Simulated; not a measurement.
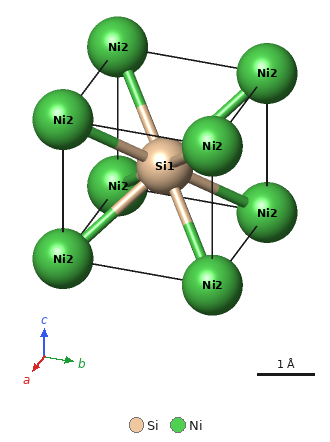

Fig. 1: The starting structure (ball-and-stick view of the cell of the calculation, seen at an oblique angle; atoms are numbered from 1 in the order of the input). Near neighbours in the crystal (not all of them lie inside the picture): Si has 8 Ni at 2.46 Å; Ni has 8 Si at 2.46 Å.

## NiSi: geometry relaxation

- system: NiSi (Pm-3m, 2 atoms in the cell)
- method: DFT PBE, scalar-relativistic, plane waves, PAW, no spin polarisation

The structure was made by swapping elements on the sites of another compound; it need not be a known phase. It belongs to a series of runs on one base structure; here: Ti -> Si on all its sites, cell and atoms relaxed. Figures and captions count atoms from 1; the log counts them from 0 in places.

Log
```
Engine: dft, x86_64-unknown-linux-gnu
Pseudopotentials: kind: paw
Pseudopotential: Si, paw, valence charge 4, recommended cutoff 420 eV (normal), Si.paw
Pseudopotential: Ni, paw, valence charge 18, recommended cutoff 420 eV (normal), Ni.paw
Functional definition: PBE
  parameter kappa = 0.804
  parameter beta = 0.06672455060314922
  exchange = pbe_x(kappa = kappa, mu = beta*pi^2/3)
  correlation = pbe_c(beta = beta)
Crystal: 2 atoms, lattice volume = 22.797 Å³
Basis set: ecut = 420 eV, 461 PW (Γ), exchange–correlation on 40×40×40 points (8 copies of the dense FFT grid, shifted against one another)
Bands: 15, of which v1, the nominal top of the filled ones, is band 11 counted from 1 (10 counted from 0)
Symmetry: 48 space group operations
Space group: Pm-3m (ITA 221), of the structure as read, at distance tolerance 2.8e-5 Å
k-points: 120 of 2744
Non-local potential: Si, projectors of the file, l = 0: 2, l = 1: 2, l = 2: 2
Non-local potential: Ni, projectors of the file, l = 0: 3, l = 1: 2, l = 2: 3, l = 3: 1
PAW form: soft (Blöchl's): semilocal exchange-correlation on the pseudo side does not see the compensation charge
PAW one-centre angular grid: Si, 110 points (default); XC on 64 Gauss nodes
PAW one-centre angular grid: Ni, 590 points (default); XC on 64 Gauss nodes
Initial density: superposition of atomic densities (neutral atoms: chi_scale 0, normalization atom), corrected by the library's trained network
Initial wavefunctions: pseudopotential atomic-orbital guess
Functional: x = pbe(κ = 0.804, μ = 0.2195149727645171), c = pbe(β = 0.06672455060314922)
SCF iter   1: F=—  HF=-6476.085704 eV  |F-HF|=—  |Δ(HF+E_count)|=         —  Δρ=3.11e-3  dr2=1.34e-3  ethr=1.77e-3  ⟨swp⟩=4.7  Hψ=8545  notcnv=0
preconditioner: auto → none  [metal: Δε(μ)=0.020 eV  Ē_g=9.252 eV  σ=0.100 eV  W_gap=0.11  n_scr=6 (ndim 8)  ℏωp=29.1 eV  f_vac=0.000  D(μ)=0.44/eV (n_scr^D=0)  sad-step TF]
SCF iter   2: F=—  HF=-6476.086007 eV  |F-HF|=—  |Δ(HF+E_count)|=   3.03e-4  Δρ=1.84e-3  dr2=5.26e-4  ethr=6.10e-6  ⟨swp⟩=2.2  Hψ=3762  notcnv=0
SCF iter   3: F=—  HF=-6476.086024 eV  |F-HF|=—  |Δ(HF+E_count)|=   1.72e-5  Δρ=1.86e-4  dr2=8.13e-6  ethr=2.39e-6  ⟨swp⟩=2.0  Hψ=2545  notcnv=0
SCF iter   4: F=—  HF=-6476.086037 eV  |F-HF|=—  |Δ(HF+E_count)|=   1.29e-5  Δρ=8.17e-5  dr2=9.81e-7  ethr=3.69e-8  ⟨swp⟩=2.0  Hψ=2269  notcnv=0
iter 5 did not close the SCF: its close was put off for the readings that it lacked (scf_convergence_deferred on its scf_iter line)
SCF iter   5: F=-6476.086037 eV  HF=-6476.086037 eV  |F-HF|=5.45e-8  |Δ(HF+E_count)|=   8.88e-8  Δρ=1.95e-5  dr2=5.40e-8  ethr=4.46e-9  ⟨swp⟩=2.6  Hψ=2614  notcnv=0
SCF iter   6: F=-6476.086037 eV  HF=-6476.086037 eV  |F-HF|=1.18e-9  |Δ(HF+E_count)|=   6.03e-9  Δρ=3.85e-6  dr2=2.22e-9  ethr=2.46e-10  ⟨swp⟩=5.7  Hψ=9907  notcnv=0
SCF 1 converged in 6 iterations: F = -6476.086037 eV  dr2 = 2.22e-9
  greatest PAW one-centre occupation: 1.001 electrons in one spin orbital (limit 2), on the Ni atom at site 1 (counted from 0), in its partial waves of l = 1
relax step   1: F+E_penalty+E_count = -6476.08603730 eV  Δ(F+E_penalty+E_count) = +0.000e0 eV  max|allowed force component| = 5.054e-31 eV/Å  Δτ_max = 0.0000 Å  P = +0.189 GPa  Ω = 22.797 Å³  (6 SCF iters, dr2 threshold 1.00e-7 eV, accepted)
Crystal: 2 atoms, lattice volume = 22.811 Å³
Initial density: handed on by an earlier stage of this run
Initial wavefunctions: those handed on with the density
iter 1 solved again at ethr=3.03e-9 eV; its pass at ethr=3.10e-3 eV (dr2=6.67e-7 eV) is discarded
SCF iter   1: F=—  HF=-6476.086035 eV  |F-HF|=—  |Δ(HF+E_count)|=         —  Δρ=7.10e-5  dr2=6.87e-7  ethr=3.03e-9  ⟨swp⟩=2.0  Hψ=10433  notcnv=0
preconditioner: auto → none  [metal: Δε(μ)=0.053 eV  Ē_g=9.255 eV  σ=0.100 eV  W_gap=0.27  n_scr=6 (ndim 8)  ℏωp=29.1 eV  f_vac=0.000  D(μ)=0.45/eV (n_scr^D=0)]
iter 2 did not close the SCF: its close was put off for the readings that it lacked (scf_convergence_deferred on its scf_iter line)
SCF iter   2: F=-6476.086045 eV  HF=-6476.086045 eV  |F-HF|=2.03e-8  |Δ(HF+E_count)|=   9.56e-6  Δρ=1.19e-5  dr2=2.32e-8  ethr=3.03e-9  ⟨swp⟩=2.4  Hψ=2663  notcnv=0
iter 3 did not close the SCF: its close was put off for the readings that it lacked (scf_convergence_deferred on its scf_iter line)
SCF iter   3: F=-6476.086045 eV  HF=-6476.086045 eV  |F-HF|=1.55e-9  |Δ(HF+E_count)|=   1.40e-8  Δρ=3.48e-6  dr2=1.72e-9  ethr=1.05e-10  ⟨swp⟩=2.0  Hψ=2650  notcnv=0
iter 4 did not close the SCF: its close was put off for the readings that it lacked (scf_convergence_deferred on its scf_iter line)
SCF iter   4: F=-6476.086045 eV  HF=-6476.086045 eV  |F-HF|=1.73e-11  |Δ(HF+E_count)|=  9.47e-10  Δρ=4.90e-7  dr2=3.03e-11  ethr=7.83e-12  ⟨swp⟩=2.6  Hψ=2539  notcnv=0
iter 5 did not close the SCF: its close was put off for the readings that it lacked (scf_convergence_deferred on its scf_iter line)
SCF iter   5: F=-6476.086045 eV  HF=-6476.086045 eV  |F-HF|=9.09e-13  |Δ(HF+E_count)|=  2.73e-12  Δρ=4.21e-8  dr2=2.91e-13  ethr=1.00e-12  ⟨swp⟩=1.0  Hψ=1800  notcnv=0
SCF iter   6: F=-6476.086045 eV  HF=-6476.086045 eV  |F-HF|=9.09e-13  |Δ(HF+E_count)|=  9.09e-13  Δρ=1.40e-8  dr2=2.77e-14  ethr=1.00e-12  ⟨swp⟩=3.4  Hψ=6792  notcnv=0
SCF 2 converged in 6 iterations: F = -6476.086045 eV  dr2 = 2.77e-14
relax step   2: F+E_penalty+E_count = -6476.08604452 eV  Δ(F+E_penalty+E_count) = -7.225e-6 eV  max|allowed force component| = 5.752e-32 eV/Å  Δτ_max = 0.0000 Å  P = +0.086 GPa  Ω = 22.811 Å³  energy of the carried Pulay correction = -4.009e-6 eV  (6 SCF iters, accepted)
Initial wavefunctions: pseudopotential atomic-orbital guess (no wavefunctions were taken with the density)
iter 1 solved again at ethr=1.52e-7 eV; its pass at ethr=3.10e-3 eV (dr2=3.34e-5 eV) is discarded
SCF iter   1: F=—  HF=-6476.086035 eV  |F-HF|=—  |Δ(HF+E_count)|=         —  Δρ=2.54e-6  dr2=9.31e-10  ethr=1.52e-7  ⟨swp⟩=3.1  Hψ=13588  notcnv=0
eigensolver tolerance schedule: the retry pair's looser diagonalisation over-reported the residual by 35909.78 of it (diagonalisation noise at an unbounded share of the residual, at the tolerance the schedule requests for it); recorded, not acted on — ethr = c·dr2/N_el stays at c = 1.0e-1
preconditioner: auto → none  [metal: Δε(μ)=0.052 eV  Ē_g=9.255 eV  σ=0.100 eV  W_gap=0.27  n_scr=6 (ndim 8)  ℏωp=29.1 eV  f_vac=0.000  D(μ)=0.45/eV (n_scr^D=0)]
SCF iter   2: F=—  HF=-6476.086050 eV  |F-HF|=—  |Δ(HF+E_count)|=   1.49e-5  Δρ=1.77e-6  dr2=5.23e-10  ethr=4.23e-12  ⟨swp⟩=3.0  Hψ=3985  notcnv=0
SCF iter   3: F=—  HF=-6476.086050 eV  |F-HF|=—  |Δ(HF+E_count)|=  9.09e-12  Δρ=7.42e-7  dr2=8.33e-11  ethr=2.38e-12  ⟨swp⟩=1.0  Hψ=1801  notcnv=0
iter 4 did not close the SCF: its close was put off for the readings that it lacked (scf_convergence_deferred on its scf_iter line)
SCF iter   4: F=-6476.086050 eV  HF=-6476.086050 eV  |F-HF|=1.82e-12  |Δ(HF+E_count)|=  1.09e-11  Δρ=1.07e-7  dr2=1.47e-12  ethr=1.00e-12  ⟨swp⟩=1.0  Hψ=1801  notcnv=0
iter 5 did not close the SCF: its close was put off for the readings that it lacked (scf_convergence_deferred on its scf_iter line)
SCF iter   5: F=-6476.086050 eV  HF=-6476.086050 eV  |F-HF|=9.09e-13  |Δ(HF+E_count)|=    0.00e0  Δρ=3.45e-8  dr2=1.95e-13  ethr=1.00e-12  ⟨swp⟩=1.0  Hψ=1800  notcnv=0
iter 6 did not close the SCF: its close was put off for the readings that it lacked (scf_convergence_deferred on its scf_iter line)
SCF iter   6: F=-6476.086050 eV  HF=-6476.086050 eV  |F-HF|=1.82e-12  |Δ(HF+E_count)|=    0.00e0  Δρ=1.83e-8  dr2=5.54e-14  ethr=1.00e-12  ⟨swp⟩=1.0  Hψ=1800  notcnv=0
iter 7 did not close the SCF: its close was put off for the readings that it lacked (scf_convergence_deferred on its scf_iter line)
SCF iter   7: F=-6476.086050 eV  HF=-6476.086050 eV  |F-HF|=1.82e-12  |Δ(HF+E_count)|=    0.00e0  Δρ=5.62e-9  dr2=5.81e-15  ethr=1.00e-12  ⟨swp⟩=1.0  Hψ=1800  notcnv=0
SCF iter   8: F=-6476.086050 eV  HF=-6476.086050 eV  |F-HF|=9.09e-13  |Δ(HF+E_count)|=  1.82e-12  Δρ=1.48e-9  dr2=3.85e-16  ethr=1.00e-12  ⟨swp⟩=2.2  Hψ=5430  notcnv=0
SCF 3 converged in 8 iterations: F = -6476.086050 eV  dr2 = 3.85e-16
relax step   3: F+E_penalty+E_count = -6476.08605018 eV  Δ(F+E_penalty+E_count) = -5.660e-6 eV  max|allowed force component| = 7.396e-32 eV/Å  Δτ_max = 0.0000 Å  P = +0.085 GPa  Ω = 22.811 Å³  stress off target by 8.53e-2 GPa  SCF on the basis re-selected at this cell (its energy is not comparable with the rows above)  (8 SCF iters)
```

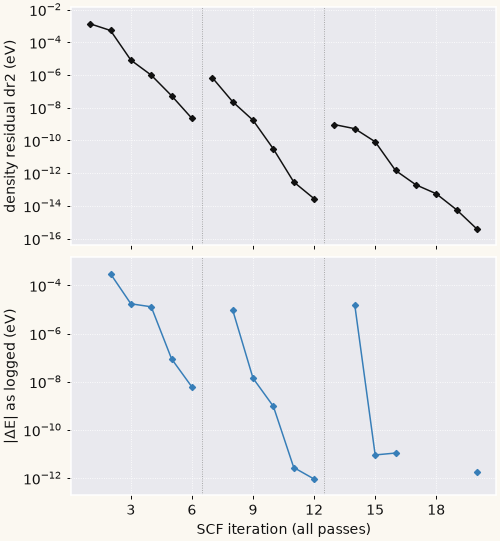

Fig. 2: Convergence of the self-consistent field: density residual dr2 and size of the energy change against the SCF iteration. The dotted lines part the SCF passes of the relaxation: geometry steps, rejected trials and re-solves on a re-selected basis. The passes take 6, 6 and 8 iterations.

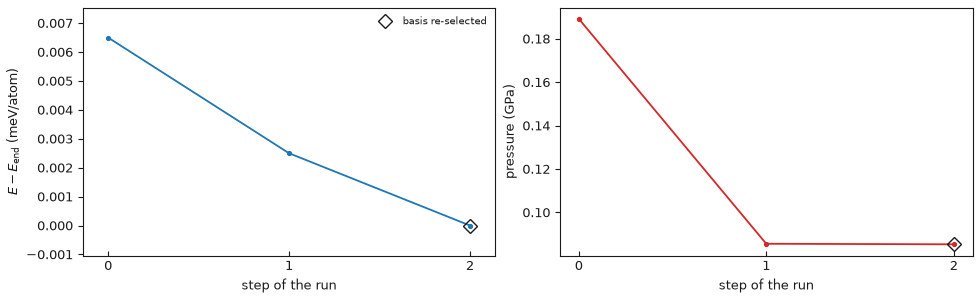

Fig. 3: Progress of the relaxation, step by step (the first geometry is step 0 here and step 1 in the log). After 1 geometry step the energy has fallen by next to nothing (0.0 meV per atom). All forces vanish by symmetry, so only the cell relaxes. Pressure: 0.19 GPa at the start and 0.09 GPa at the end. No atom moves by more than 0.005 Å. The cell doesn't change. The space group stays Pm-3m (No. 221). A last SCF at the same geometry on a re-selected plane-wave basis shifts the energy by next to nothing (0.0 meV per atom).

```
basis re-selected at this cell: Δ(F+E_penalty+E_count) = -5.660e-6 eV, ΔP = -0.000 GPa vs the last step (what re-selecting the basis moved, of the pressure what is left beyond the Pulay correction that the steps carried, after the strain that the cell walked since its last selection, with what the two solves' SCF thresholds leave and, on support functions, any second-order correction that the steps lacked; it is no measure of the basis error at this ecutwfc). This SCF's stress stands 8.53e-2 GPa from its target on what of the cell is left free (relax.cell.stress_tol is 1.00e-1 GPa) and its largest allowed force component is 7.40e-32 eV/Å (relax.f_tol is 1.00e-2 eV/Å): within both
SCF converged after 8 iterations
Free energy (F): -6476.086050 eV
Harris-Foulkes:  -6476.086050 eV  (|F-HF|=9.09e-13)
Internal energy: -6476.083811 eV  (E = F + TS)
E sigma→0 (E₀):  -6476.084931 eV
Entropy (-TS):   -0.002239 eV (-1.119 meV/atom)
Fermi energy:    16.482971 eV
--- Per-component energies (eV) ---
  E_band       = -293.303832
  E_kinetic    = 328.717690
  E_local      = -4283.206752  (includes V_loc(G=0)·N_el)
  E_nonlocal   = 662.556940
  E_hartree    = 1845.311632
  E_xc         = -142.144217
  E_vxc        = -159.088186  (∫ρ·V_xc dr)
  E_paw        = -2145.126413  (= ΣΔE_a)
  E_vpaw       = -532.907228  (= ΣTr[D̂ρ^β])
  E_aug_tail   = 0.000440  (compensation charges beyond the density's cutoff)
  E_ewald      = -2742.193132
  E_smearing   = -0.002239  (= −TS)
  E_closure    = -0.000000  (closes the sum)
  Σ components = -6476.086050   (vs F -6476.086050, Δ=0.00e0)
--- Forces (eV/Å), atoms counted from 1 ---
  atom   1  Si    -0.00000000     0.00000000    -0.00000000
  atom   2  Ni     0.00000000    -0.00000000     0.00000000
  max |Σ_I F_I| component: 1.15e-31 eV/Å
--- Stress (GPa, compression-positive) ---
        0.085312      -0.000000       0.000000
       -0.000000       0.085312       0.000000
        0.000000       0.000000       0.085312
  P = ⅓ Tr σ = 0.0853 GPa (0.853 kbar)
--- Band table (eV; the first three rows and the last of 120) ---
  k-point 0: bands = ["-87.5750", "-47.9784", "-47.9784", "-47.9784", "2.3441", "12.3117", "12.3117", "14.1785", "14.1785", "14.1785", "18.9187", "18.9187", "18.9187", "23.2243", "23.2243"]
  k-point 1: bands = ["-87.5749", "-47.9798", "-47.9783", "-47.9783", "2.4379", "12.2679", "12.3387", "14.1138", "14.1138", "14.1840", "18.2124", "19.0666", "19.0666", "23.2152", "23.8379"]
  k-point 2: bands = ["-87.5747", "-47.9837", "-47.9780", "-47.9780", "2.7177", "12.0794", "12.4155", "13.9459", "13.9459", "14.1995", "16.9257", "19.4852", "19.4852", "23.1886", "24.7405"]
  k-point 119: bands = ["-87.5696", "-48.0012", "-48.0012", "-48.0012", "10.5511", "10.5511", "10.5511", "14.2352", "14.8359", "14.8359", "17.2924", "17.2924", "17.2924", "18.7925", "18.7925"]
--- Relaxed structure (2 steps of the walk, 2 accepted, 1 SCFs on fresh bases) ---
  F+E_penalty+E_count = -6476.08605018 eV   max|allowed force component| = 7.396e-32 eV/Å   (the final SCF, on the basis selected at the relaxed cell)
  cell:  # Å, volume = 22.8105 Å³
    - [2.8360365588069785, -8.024708101613482e-36, 2.0061770254033706e-36]
    - [-8.024708101613482e-36, 2.8360365588069785, -4.012354050806741e-36]
    - [2.0061770254033706e-36, 2.0061770254033706e-36, 2.8360365588069785]
  atoms:
    - { symbol: Si, position: [0.5, 0.5, 0.5] }
    - { symbol: Ni, position: [-1.4150464305961016e-36, 6.688305394614386e-37, -4.4220200956128176e-38] }
```

Trajectory as extended XYZ (Å, eV, eV/Å), 3 frames, from step=1 to step=3
```
2
Lattice="2.8355 0.0000 0.0000 0.0000 2.8355 0.0000 0.0000 0.0000 2.8355" Properties=species:S:1:pos:R:3:forces:R:3 step=1 energy=-6476.08604 pressure_GPa=0.19
Si    1.4177    1.4177    1.4177    0.0000   0.0000   0.0000
Ni    0.0000    0.0000    0.0000    0.0000   0.0000   0.0000
2
Lattice="2.8360 0.0000 0.0000 0.0000 2.8360 0.0000 0.0000 0.0000 2.8360" Properties=species:S:1:pos:R:3:forces:R:3 step=2 energy=-6476.08605 pressure_GPa=0.09
Si    1.4180    1.4180    1.4180    0.0000   0.0000   0.0000
Ni    0.0000    0.0000    0.0000    0.0000   0.0000   0.0000
2
Lattice="2.8360 0.0000 0.0000 0.0000 2.8360 0.0000 0.0000 0.0000 2.8360" Properties=species:S:1:pos:R:3:forces:R:3 step=3 energy=-6476.08605 pressure_GPa=0.09
Si    1.4180    1.4180    1.4180    0.0000   0.0000   0.0000
Ni    0.0000    0.0000    0.0000    0.0000   0.0000   0.0000
```

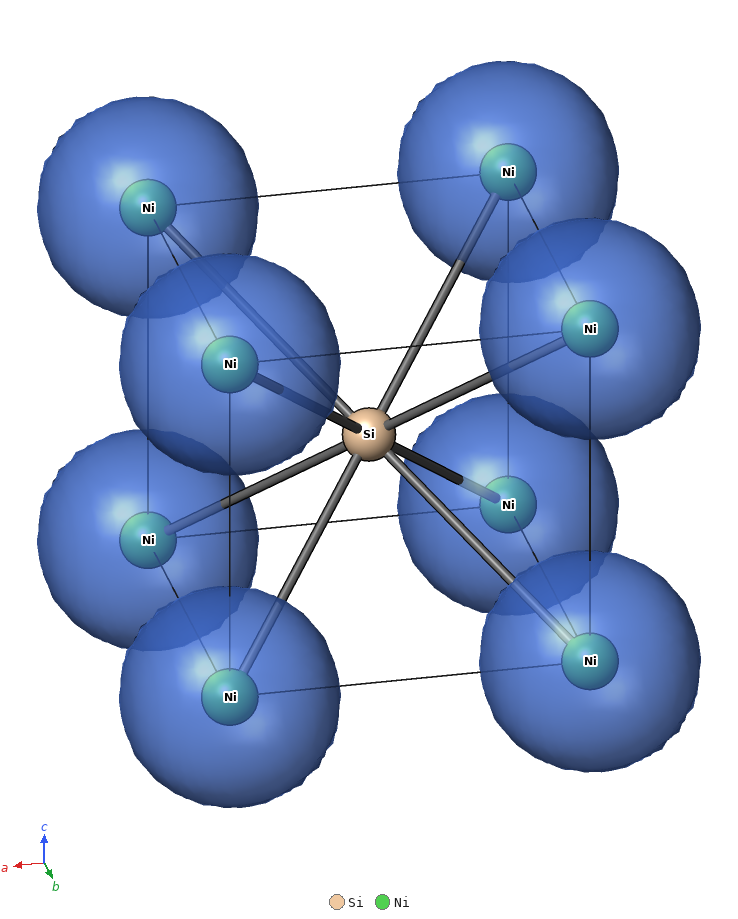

Fig. 4: Isosurface of the valence charge density (pseudo) at 0.8 e/Å³ (blue), seen at an oblique angle. Sticks mark near contacts. The outline is the cell set on symmetry axes. At this value the density breaks into separate islands; it holds about 70 % of the electrons treated as valence (semicore included). It is pinched off along the Si–Ni (2.46 Å) contacts. On the grid the lowest density along these lines, outside the cores, is 0.37 e/Å³ (Si–Ni, 2.46 Å). In a PAW calculation such maps are meaningful between the atoms, not at the nuclei.

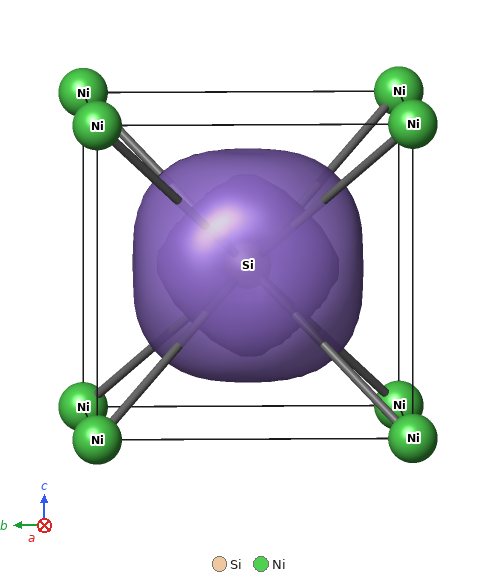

Fig. 5: Isosurface of the electron localisation function at 0.55 (purple), seen at an oblique angle. Only the valence region is drawn (cores and ρ < 0.01 e/Å³ removed). Sticks mark near contacts. The outline is the cell set on symmetry axes. Profiles from the grid: Si–Ni (2.46 Å): the ELF is about 0.45 at the midpoint.

This output came from the following input.

The input
```yaml
crystal:
  lattice:
    - [2.8354928602, 0.0, 0.0]
    - [0.0, 2.8354928602, 0.0]
    - [0.0, 0.0, 2.8354928602]
  atoms:
    - { symbol: Si, position: [0.5, 0.5, 0.5] }
    - { symbol: Ni, position: [0.0, 0.0, 0.0] }
basis:
  ecutwfc: 420
kpoints:
  mp_grid: { grid: [14, 14, 14] }
hamiltonian:
  xc: pbe
scf:
  occupations: { method: gaussian, width: 0.1 }
output:
  forces: true
  stress: true
  eigenvalues: true
  write_density: true
  write_potential: true
  elf: true
  volumetric_format: npy
relax:
  adjacent_minimum: "off"
  f_tol: 0.01
  max_steps: 60
  cell: { stress_tol: 0.1 }
```

Run as:
```bash
dft run input.yaml --threads 1 --pin off --max-ram 2560MiB --backend cpu --events-out ev --progress --plain --runs-dir out
```

Summary

| quantity | value |
| --- | --- |
| outcome | converged |
| space group (tolerance 0.01 Å) | Pm-3m (221) |
| electrons treated | 22 |
| free energy | −6476.0861 eV |
| Fermi energy | 16.483 eV |
| gap on the k-point mesh | none (metallic) |
| pressure | 0.09 GPa |
| final volume | 22.81 Å³ |
| largest force (length of the vector) at the end | under 0.001 eV/Å |
| final cell | a = 2.836 Å, b = 2.836 Å, c = 2.836 Å, α = 90.00°, β = 90.00°, γ = 90.00° |
| hardware | 1 thread of Intel Xeon (Sapphire Rapids), 64 GiB of memory available, shared host |
| wall time | 6.6 s |
| peak memory | 0.41 GiB |

Notes

The run has no spin polarisation, so a magnetic state may lie lower.
